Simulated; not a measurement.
System: SrClF, space group P4/nmm, 6 atoms in the cell, relaxed with r2SCAN; a = 4.124 Å, c = 6.982 Å (tetragonal axes). Starting point: PBE, built-in PAW set, no spin polarisation, no spin-orbit coupling, 4×4×2 k mesh, 420 eV cutoff, fixed occupations. Many-body step: G0W0 with empty bands 354, screening cutoff 120 eV and frequency treatment contour deformation.

In PBE the smallest gap over these k points is 5.94 eV, with direct gaps of 5.94 eV at Γ, 6.75 eV at Z and 7.41 eV at R.

### What does G0W0 give?

Over the k points that were corrected, the smallest gap goes from 5.94 eV in PBE (direct at Γ) to 8.55 eV in G0W0 (direct at Γ), a change of +2.61 eV (+44 %). Counted from the valence top, the lowest empty level moves by +2.61 eV at Γ, +2.73 eV at Z and +2.72 eV at R; over the 12 points that were corrected the shifts run from +2.61 to +3.02 eV: a spread of 0.41 eV on a mean of 2.81 eV, so one scissor shift describes this level only roughly. At Z two empty levels change order: the one that is lowest in PBE moves by +2.81 eV. The quasiparticle weight (renormalisation factor) lies between 0.80 and 0.86 for the top filled and first empty levels.

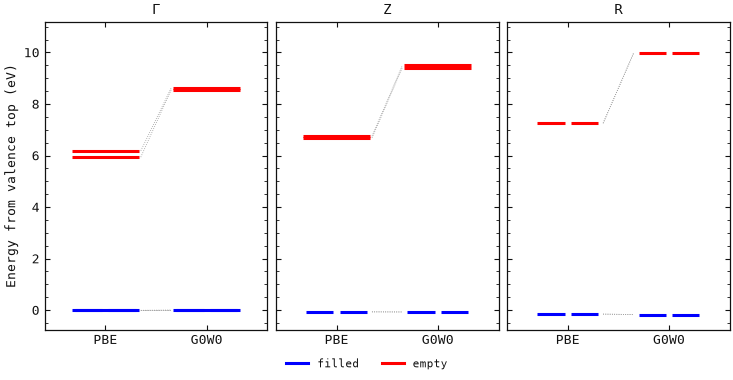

Levels at Γ, Z and R in PBE and in G0W0, each set counted from its own valence top. Degenerate partners of corrected states are drawn at the same energy.

| k point | PBE direct gap (eV) | G0W0 direct gap (eV) |
| --- | --- | --- |
| Γ | 5.94 | 8.55 |
| Z | 6.75 | 9.48 |
| R | 7.41 | 10.14 |

The k mesh is coarse (spacing up to 0.45 Å⁻¹), so the values aren't converged. Bands, cutoffs and mesh are finite, so these values aren't at the basis limit.
